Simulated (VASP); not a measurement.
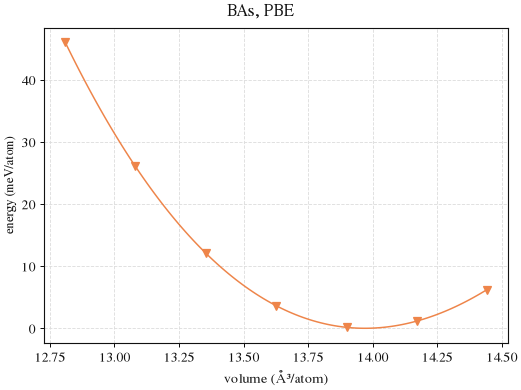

Plotted: energy against volume for BAs, space group F-43m (No. 216).

Cell as given: a = 3.378 Å, b = 3.378 Å, c = 3.378 Å, α = 60.00°, β = 60.00°, γ = 60.00°; 2 atoms.

Calculation (VASP 6.6.1): plane-wave DFT, no spin polarisation; energies at scaled volumes of the given cell, shape and fractions fixed, counted from the fit's minimum, third-order Birch-Murnaghan fit. Level: PBE.

- k mesh: 10×10×10
- occupations: Fermi–Dirac
- smearing width: 0.05 eV
- potentials: VASP PAW PBE potentials, recommended
- wave cutoff: 520 eV

This calculation gives: equilibrium volume 13.97 Å³/atom and bulk modulus 132 GPa.

Now B is replaced by Ga on all its sites, which gives GaAs in the same structure. The second calculation uses k mesh 8×8×8. What happens?

The equilibrium volume rises from 13.97 to 23.77 Å³/atom (+70 %) and the bulk modulus falls from 132 to 60 GPa (−55 %).

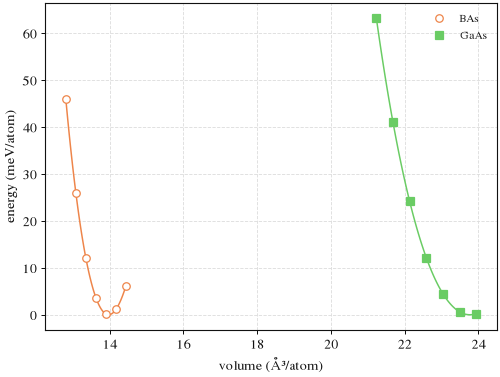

The two results together.

V0 and the bulk modulus come from third-order Birch–Murnaghan fits.

Wall-clock times with 2 atoms in the input: PBE single point (2 runs), 9 to 17 s each; PBE equation of state (14 runs), 9.8 s to 2.4 min each. They ran on one MPI rank of Intel Xeon 6975P-C (Granite Rapids) or Intel Xeon Platinum 8488C (Sapphire Rapids). The times give a sense of scale, and aren't a controlled comparison. The hosts were shared, so the times are rough.
